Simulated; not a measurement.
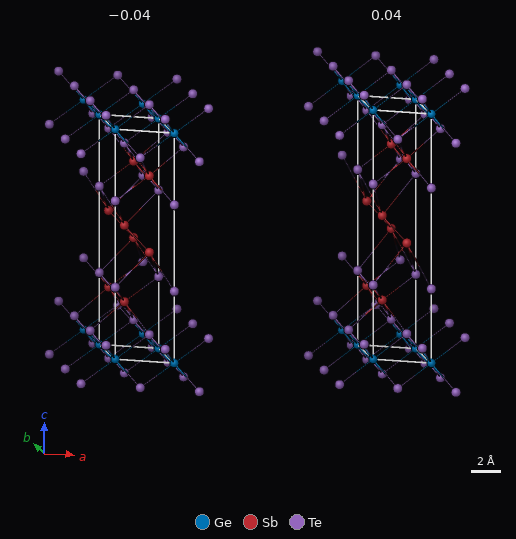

A crystal of GeSb$_{4}$Te$_{4}$ (set up in P-3m1), under uniaxial strain along c (a, b and atoms relaxed), with energies (extrapolated to zero smearing) counted from the relaxed crystal, which is the row at zero. The picture shows the first and the last member. A ball-and-stick model of the cell of the calculation, repeated 1 × 2 × 1 with one cell outlined, seen slightly off an axis.

Computed with an electronic-structure code: DFT PBE, scalar-relativistic, plane waves, PAW. Settings: plane-wave cutoff 420 eV; k-point mesh 12 × 12 × 2; occupations gaussian; smearing width 0.01 eV; no spin polarisation; force threshold 0.008 eV/Å.

```
strain  energy (meV/atom)  a (Å)   c (Å)
 −0.04               4.53  4.372  16.943
 −0.02                  ?      ?       ?
   0.0               0.00  4.330  17.649
  0.02               0.77  4.314  18.002
  0.04               2.56  4.300  18.355
```

**One row is withheld. What does the calculation give there?**

A parabola through three neighbouring rows (−0.04, 0.0, 0.02) gives, with Lagrange weights, (0.3333)(4.53) + (1.0000)(0.00) + (−0.3333)(0.77) = 1.25 meV/atom. The calculation gives 1.00 meV/atom (a = 4.349 Å, c = 17.296 Å). The estimate is 0.25 meV/atom too high. From the first member to the last: Sb–Te 3.495 → 3.842 Å, Sb–Sb 2.953 → 2.938 Å, Sb–Te 3.033 → 3.021 Å.

The whole series:

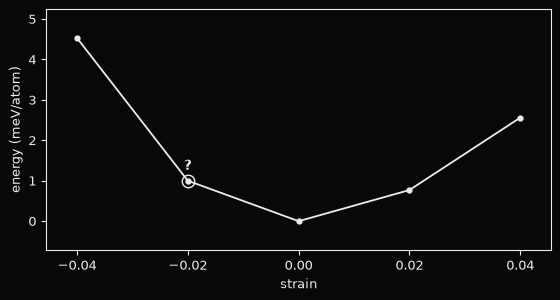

Limits of the set-up: without a dispersion correction the spacing of layers or molecules that only dispersion holds together is unreliable.

Wall times with 9 atoms in the input, where recorded: PBE single point, 14 s; PBE cell relaxation (4 runs), 2.6 to 2.8 min each. They ran on 2 threads of Intel Xeon 6975P-C (Granite Rapids). Launch command: `dft run input.yaml --threads 2 --pin off --max-ram 5120MiB --backend cpu --events-out ev --progress --plain --runs-dir out`. The times give a sense of scale, and aren't a controlled comparison. The hosts were shared with other jobs. The program was a development build.
